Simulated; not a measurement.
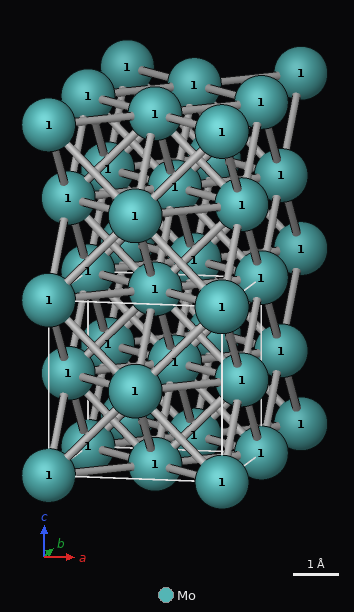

The starting point is a symmetric starting cell of Mo. The picture is a ball-and-stick view of the conventional cell (4 times the calculation's cell), repeated 1 × 2 × 2 with one cell outlined, seen slightly off an axis. Lengths and directions refer to the drawn axes.

Method: DFT PBE, scalar-relativistic, plane waves, PAW. Settings: plane-wave cutoff 420 eV; k-point mesh 16 × 16 × 16; occupations gaussian; smearing width 0.1 eV; no spin polarisation.

Now this is done to it. The cell is strained by +2.6 % roughly along [0 1 1], +1.8 % roughly along [3 −1 1], +1.5 % roughly along [1 2 −2] (volume +6.1 %), the atoms keeping their fractional coordinates. No relaxation follows. The starting cell wasn't computed here and needn't be at equilibrium, so the pressure needn't be due to the change alone.

What does the calculation give for the changed structure?

The pressure is −16.2 GPa (not all of it need come from the change, since the unchanged cell can be under pressure at this level too). The principal stresses (compression positive) are −15.6 GPa along [0 2 3], −16.3 GPa along [1 −3 2], −16.6 GPa roughly along [3 1 0]. All forces vanish by symmetry. Near-neighbour distances before and after: Mo–Mo 2.850 → 2.895 to 2.924 Å. The space group (tolerance 0.01 Å) goes from Fm-3m (No. 225) to Immm (No. 71).

Drawn alike, the variant:

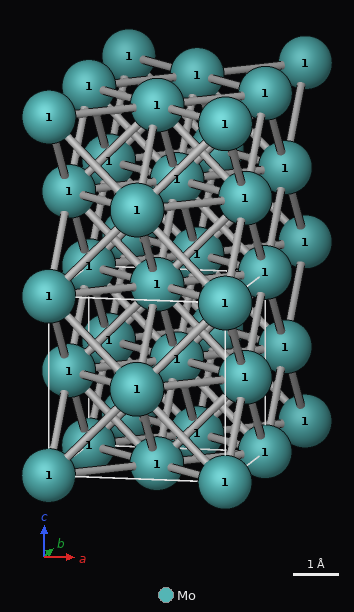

Cost: the PBE single point behind this took 13 s (wall time) on one thread (processor not recorded). Command: `dft run input.yaml --threads 1 --pin off --max-ram 1331MiB --backend cpu --events-out ev --progress --plain --runs-dir out`. The program was a development build.
